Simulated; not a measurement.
## Geometry relaxation, with input and output: LiZn₃₆O₃₆ (charge +1) (part 2 of 2)

The same run, continued: LiZn₃₆O₃₆ (defect cell, 73 atoms in the cell, total charge +1); DFT PBE, scalar-relativistic, plane waves, PAW, no spin polarisation; cutoff 420 eV, 1×1×1 k-mesh, Gaussian smearing of 0.01 eV. The structure derives from a Materials Project entry. It belongs to a series of runs on one base structure; here: Li interstitial, charge +1, atoms relaxed at the host's cell.

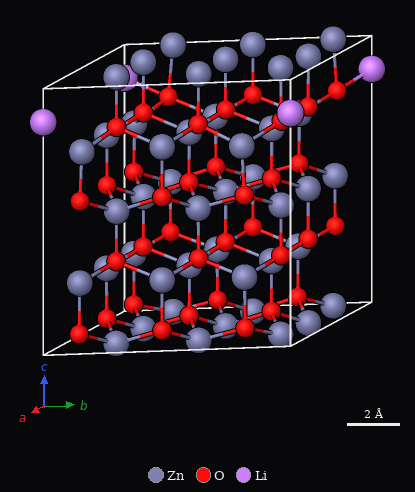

Fig. 1: The geometry at step 2 of the log (ball-and-stick view of the cell of the calculation, seen slightly off an axis).

Output, continued
```
--- Forces (eV/Å), atoms counted from 1 ---
  atom   1  Zn     0.00035486    -0.00020488    -0.01204958
  atom   2  Zn    -0.00401003     0.00231519    -0.00154270
  atom   3  Zn    -0.00024159    -0.00013948    -0.01071384
  atom   4  Zn    -0.00489423    -0.00282569    -0.00196985
  atom   5  Zn     0.00000000     0.00040975    -0.01204958
  atom   6  Zn    -0.00000000    -0.00463038    -0.00154270
  atom   7  Zn    -0.00035486    -0.00020488    -0.01204958
  atom   8  Zn     0.00401003     0.00231519    -0.00154270
  atom   9  Zn    -0.00000000    -0.00001908    -0.00933589
  atom  10  Zn    -0.00000000    -0.01511197     0.00342627
  atom  11  Zn    -0.00001653     0.00000954    -0.00933589
  atom  12  Zn    -0.01308735     0.00755598     0.00342627
  atom  13  Zn     0.00000000     0.00027896    -0.01071384
  atom  14  Zn     0.00000000     0.00565137    -0.00196985
  atom  15  Zn     0.00024159    -0.00013948    -0.01071384
  atom  16  Zn     0.00489423    -0.00282569    -0.00196985
  atom  17  Zn     0.00001653     0.00000954    -0.00933589
  atom  18  Zn     0.01308735     0.00755598     0.00342627
  atom  19  Zn    -0.00018638     0.00010761    -0.00358107
  atom  20  Zn    -0.00062906     0.00036319    -0.00573476
  atom  21  Zn    -0.00000000    -0.00021522    -0.00358107
  atom  22  Zn    -0.00000000    -0.00072638    -0.00573476
  atom  23  Zn     0.00488901     0.00282267    -0.00189515
  atom  24  Zn     0.00678457     0.00391707    -0.00657260
  atom  25  Zn    -0.00000000    -0.00564534    -0.00189515
  atom  26  Zn    -0.00000000    -0.00783415    -0.00657260
  atom  27  Zn    -0.00272012    -0.00157046    -0.00489833
  atom  28  Zn    -0.00514732    -0.00297181    -0.00162348
  atom  29  Zn    -0.00488901     0.00282267    -0.00189515
  atom  30  Zn    -0.00678457     0.00391707    -0.00657260
  atom  31  Zn     0.00018638     0.00010761    -0.00358107
  atom  32  Zn     0.00062906     0.00036319    -0.00573476
  atom  33  Zn     0.00272012    -0.00157046    -0.00489833
  atom  34  Zn     0.00514732    -0.00297181    -0.00162348
  atom  35  Zn     0.00000000     0.00314092    -0.00489833
  atom  36  Zn     0.00000000     0.00594362    -0.00162348
  atom  37  O      0.00049176    -0.00028392     0.01491180
  atom  38  O      0.00290527    -0.00167736    -0.00087525
  atom  39  O      0.01672338     0.00965525     0.01812539
  atom  40  O      0.00121475     0.00070134     0.00161404
  atom  41  O      0.00000000     0.00056784     0.01491180
  atom  42  O      0.00000000     0.00335472    -0.00087525
  atom  43  O     -0.00049176    -0.00028392     0.01491180
  atom  44  O     -0.00290527    -0.00167736    -0.00087525
  atom  45  O      0.00000000     0.00036570     0.00412314
  atom  46  O      0.00000000     0.00312376    -0.01667799
  atom  47  O      0.00031670    -0.00018285     0.00412314
  atom  48  O      0.00270526    -0.00156188    -0.01667799
  atom  49  O     -0.00000000    -0.01931049     0.01812539
  atom  50  O     -0.00000000    -0.00140268     0.00161404
  atom  51  O     -0.01672338     0.00965525     0.01812539
  atom  52  O     -0.00121475     0.00070134     0.00161404
  atom  53  O     -0.00031670    -0.00018285     0.00412314
  atom  54  O     -0.00270526    -0.00156188    -0.01667799
  atom  55  O     -0.00147895     0.00085387     0.01068042
  atom  56  O      0.00363146    -0.00209662     0.00164102
  atom  57  O     -0.00000000    -0.00170774     0.01068042
  atom  58  O      0.00000000     0.00419325     0.00164102
  atom  59  O     -0.00149727    -0.00086445     0.00510922
  atom  60  O     -0.01499263    -0.00865600     0.01021089
  atom  61  O      0.00000000     0.00172889     0.00510922
  atom  62  O      0.00000000     0.01731199     0.01021089
  atom  63  O      0.00016792     0.00009695     0.00568744
  atom  64  O     -0.00847886    -0.00489527     0.00429805
  atom  65  O      0.00149727    -0.00086445     0.00510922
  atom  66  O      0.01499263    -0.00865600     0.01021089
  atom  67  O      0.00147895     0.00085387     0.01068042
  atom  68  O     -0.00363146    -0.00209662     0.00164102
  atom  69  O     -0.00016792     0.00009695     0.00568744
  atom  70  O      0.00847886    -0.00489527     0.00429805
  atom  71  O     -0.00000000    -0.00019390     0.00568744
  atom  72  O      0.00000000     0.00979055     0.00429805
  atom  73  Li    -0.00000000     0.00000000    -0.00729410
  max |Σ_I F_I| component: 2.23e-4 eV/Å
--- Charged-cell corrections in eV (Makov–Payne, q = +1.000 e, ε = [10.553, 10.553, 11.586]) ---
  F (periodic)     = -140137.808010  (uncorrected; the corrections below are reported, never added to it)
  E_corr1          = +0.196213  (monopole, q²α_M/2ε̄L, of the cell on which ε is isotropic)
  F Makov-Payne    = -140137.611796  (F + E_corr1; no measured alignment; for a localised charge, not one spread in a band: unchecked)
  no potential alignment in this run, which stands beside a crystal: run the host's input off dft write-host-input, and read the two finished runs by dft place-levels (neither reads a slab, a wire or a sheet, whose cell leaves a vacuum)
--- Band table (eV) ---
  k-point 0: bands = ["-37.5618", "-10.9878", "-10.6942", "-10.6433", "-10.5730", "-10.5730", "-10.5474", "-10.5363", "-10.5363", "-10.5357", ... 188 levels left out ..., "2.5389", "2.5581", "2.5581", "2.5744", "2.5872", "2.5872", "2.6130", "2.6130", "2.6158", "2.6363", "2.6944", "2.6944", "2.7525", "2.7734", "2.7734", "2.8195", "2.8195", "2.8242", "2.8307", "2.8307", "2.9467", "2.9467", "2.9923", "3.0384", "3.0384", "3.0680", "3.1311", "3.1311", "3.1758",
      "3.1758", "3.1853", "3.2010", "3.3303", "3.3303", "3.3862", "3.3862", "3.6268", "3.6268", "3.6938", "3.6938", "3.7168", "3.7299", "3.7491", "3.7491", "3.8033", "3.8051", "3.8051", "3.8165", "3.8230", "3.8230", "3.8372", "3.8372", "3.8380", "3.8762", "4.2086", "4.2173", "4.2480", "4.2695", "4.5326", "4.5326", "4.5442", "4.5743", "4.5863", "4.5863", "4.6162", "4.6287", "4.8857", "4.8857", "4.9500",
      "4.9500", "5.0040", "5.0040", "5.0600", "5.0600", "5.0768", "5.0994", "5.1561", "5.2030", "5.3959", "5.3959", "5.4065", "5.4336", "5.4558", "5.4558", "5.4890", "5.4890", "5.5008", "5.5111", "5.5111", "5.5358", "5.5888", "5.5888", "5.6220", "5.6220", "5.6369", "5.6369", "5.6675", "5.6748", "5.6748", "5.6831", "5.6904", "5.6904", "5.7074", "5.7074", "5.7165", "5.7418", "5.9911", "5.9911", "6.0059",
      "6.0479", "6.0479", "6.0515", "6.0941", "6.0941", "6.2104", "6.2104", "6.2421", "6.2770", "6.2770", "6.3055", "6.4405", "6.4405", "6.4693", "6.4693", "6.7462", "6.8388", "6.8388", "7.5541", "10.1427", "10.1964", "10.8722", "10.8722", "10.9608", "10.9608", "10.9890", "11.0414", "11.8322", "11.8365", "11.8365", "11.8797", "11.8797", "11.9802", "11.9802", "12.0020", "12.0309", "12.0309", "12.0533", "12.1257", "12.1763",
      "13.9525", "14.0571", "14.0571", "14.1210", "14.1210", "14.2216", "14.2439", "14.2695", "14.2695", "14.2823", "14.2823", "14.3696", "14.5206", "14.5206", "14.5785", "14.5785", "14.6071", "14.6071", "14.6091", "14.6819", "14.6819", "14.7183", "14.7382", "14.7655", "14.7918", "14.8960", "14.9370", "14.9418", "15.1089", "15.2527", "15.2527", "15.3036", "15.4024", "15.4024", "15.4591", "15.4591", "15.5042", "15.5161", "15.5161", "15.5287",
      "15.5340", "15.5340", "15.5578", "15.5960", "15.6179", "15.6179", "15.6192", "15.6192", "15.6733", "15.7142", "15.7142"]
--- Relaxed structure (2 steps of the walk, 2 accepted, 0 SCFs on fresh bases) ---
  F+E_penalty+E_count = -140137.80800987 eV   max|allowed force component| = 1.931e-2 eV/Å
  atoms:
    - { symbol: Zn, position: [0.5550129771333334, 0.4449870228666667, 0.2492947429] }
    - { symbol: Zn, position: [0.5554556489666665, 0.4445443510333334, 0.7487662617999999] }
    - { symbol: Zn, position: [0.22374193446666665, 0.4474838689333334, 0.2542045548] }
    - { symbol: Zn, position: [0.22047357319999997, 0.4409471464, 0.7519620201] }
    - { symbol: Zn, position: [0.8899740457333334, 0.44498702286666664, 0.2492947429] }
    - { symbol: Zn, position: [0.8890887020666667, 0.4445443510333334, 0.7487662617999999] }
    - { symbol: Zn, position: [0.5550129771333333, 0.1100259542666667, 0.2492947429] }
    - { symbol: Zn, position: [0.5554556489666668, 0.11091129793333335, 0.7487662617999999] }
    - { symbol: Zn, position: [0.22253728719999996, 0.11126864360000001, 0.2488391982] }
    - { symbol: Zn, position: [0.2355661013999999, 0.11778305070000002, 0.7400203878] }
    - { symbol: Zn, position: [0.8887313564, 0.11126864360000005, 0.2488391982] }
    - { symbol: Zn, position: [0.8822169493, 0.1177830507, 0.7400203878] }
    - { symbol: Zn, position: [0.5525161310666666, 0.7762580655333333, 0.2542045548] }
    - { symbol: Zn, position: [0.5590528535999999, 0.7795264268, 0.7519620201] }
    - { symbol: Zn, position: [0.22374193446666665, 0.7762580655333333, 0.2542045548] }
    - { symbol: Zn, position: [0.2204735732, 0.7795264268, 0.7519620201] }
    - { symbol: Zn, position: [0.8887313564000001, 0.7774627128000002, 0.2488391982] }
    - { symbol: Zn, position: [0.8822169493, 0.7644338986, 0.7400203878] }
    - { symbol: Zn, position: [0.4443459282666667, 0.5556540717333334, 0.5031398791] }
    - { symbol: Zn, position: [0.44513867119999995, 0.5548613288000002, 0.9993299049] }
    - { symbol: Zn, position: [0.11130814346666663, 0.5556540717333334, 0.5031398791] }
    - { symbol: Zn, position: [0.10972265759999998, 0.5548613288, 0.9993299049] }
    - { symbol: Zn, position: [0.7765066441, 0.5530132882000001, 0.49600583839999995] }
    - { symbol: Zn, position: [0.7778616561666667, 0.5557233123333333, 1.0003682058] }
    - { symbol: Zn, position: [0.44698671179999994, 0.2234933559, 0.49600583839999995] }
    - { symbol: Zn, position: [0.4442766876666666, 0.2221383438333334, 1.0003682058] }
    - { symbol: Zn, position: [0.11170646859999997, 0.22341293720000002, 0.4964318396] }
    - { symbol: Zn, position: [0.11748483886666666, 0.23496967773333338, 1.0097458388] }
    - { symbol: Zn, position: [0.7765066441000001, 0.22349335590000002, 0.49600583839999995] }
    - { symbol: Zn, position: [0.7778616561666667, 0.22213834383333336, 1.0003682058] }
    - { symbol: Zn, position: [0.44434592826666663, 0.8886918565333334, 0.5031398791] }
    - { symbol: Zn, position: [0.4451386712, 0.8902773424000001, 0.9993299049] }
    - { symbol: Zn, position: [0.11170646859999997, 0.8882935314000001, 0.4964318396] }
    - { symbol: Zn, position: [0.11748483886666666, 0.8825151611333334, 1.0097458388] }
    - { symbol: Zn, position: [0.7765870628, 0.8882935314, 0.4964318396] }
    - { symbol: Zn, position: [0.7650303222666666, 0.8825151611333333, 1.0097458388] }
    - { symbol: O, position: [0.5554867474999999, 0.44451325249999996, 0.0602341388] }
    - { symbol: O, position: [0.5559800010666667, 0.4440199989333333, 0.5603944477] }
    - { symbol: O, position: [0.22548099189999998, 0.4509619838000001, 0.0642672139] }
    - { symbol: O, position: [0.22126869196666663, 0.4425373839333333, 0.5634233405] }
    - { symbol: O, position: [0.889026505, 0.4445132525, 0.0602341388] }
    - { symbol: O, position: [0.8880399978666667, 0.4440199989333333, 0.5603944477] }
    - { symbol: O, position: [0.5554867474999999, 0.11097349499999998, 0.0602341388] }
    - { symbol: O, position: [0.5559800010666666, 0.11196000213333329, 0.5603944477] }
    - { symbol: O, position: [0.21898527939999998, 0.10949263969999999, 0.0575175828] }
    - { symbol: O, position: [0.22311804899999996, 0.11155902450000002, 0.5554934508] }
    - { symbol: O, position: [0.8905073603000001, 0.1094926397, 0.0575175828] }
    - { symbol: O, position: [0.8884409755000001, 0.11155902449999999, 0.5554934508] }
    - { symbol: O, position: [0.5490380161999999, 0.7745190080999999, 0.0642672139] }
    - { symbol: O, position: [0.5574626160666668, 0.7787313080333333, 0.5634233405] }
    - { symbol: O, position: [0.22548099189999998, 0.7745190081, 0.0642672139] }
    - { symbol: O, position: [0.22126869196666663, 0.7787313080333333, 0.5634233405] }
    - { symbol: O, position: [0.8905073603, 0.7810147206, 0.0575175828] }
    - { symbol: O, position: [0.8884409755, 0.776881951, 0.5554934508] }
    - { symbol: O, position: [0.4448253613, 0.5551746387000001, 0.3140887755] }
    - { symbol: O, position: [0.4443233049, 0.5556766951000001, 0.8106582943] }
    - { symbol: O, position: [0.11034927739999997, 0.5551746387000001, 0.3140887755] }
    - { symbol: O, position: [0.11135339019999997, 0.5556766951000001, 0.8106582943] }
    - { symbol: O, position: [0.7777971618666667, 0.5555943237333334, 0.3079144096] }
    - { symbol: O, position: [0.7764603160666665, 0.5529206321333334, 0.8111880297] }
    - { symbol: O, position: [0.4444056762666666, 0.22220283813333336, 0.3079144096] }
    - { symbol: O, position: [0.4470793678666667, 0.2235396839333334, 0.8111880297] }
    - { symbol: O, position: [0.11128255666666663, 0.22256511333333331, 0.3077770591] }
    - { symbol: O, position: [0.10590646509999999, 0.2118129302, 0.8141659203] }
    - { symbol: O, position: [0.7777971618666667, 0.22220283813333333, 0.3079144096] }
    - { symbol: O, position: [0.7764603160666667, 0.22353968393333334, 0.8111880297] }
    - { symbol: O, position: [0.4448253613, 0.8896507225999999, 0.3140887755] }
    - { symbol: O, position: [0.44432330489999994, 0.8886466097999999, 0.8106582943] }
    - { symbol: O, position: [0.11128255666666663, 0.8887174433333335, 0.3077770591] }
    - { symbol: O, position: [0.10590646509999997, 0.8940935349, 0.8141659203] }
    - { symbol: O, position: [0.7774348866666667, 0.8887174433333334, 0.3077770591] }
    - { symbol: O, position: [0.7881870698000001, 0.8940935349, 0.8141659203] }
    - { symbol: Li, position: [-2.797085624275351e-17, 3.23789006833793e-17, 0.8745593280999999] }
```

Timing: the PBE relaxation behind this (73 atoms in its input) took 19 s on 4 threads of Arm Neoverse V2, with a peak memory of 1.3 GiB. Launch command: `dft run input.yaml --threads 4 --pin off --max-ram 8192MiB --backend cpu --events-out ev --progress --plain --runs-dir out`. The machine was shared, and the program was a development build.
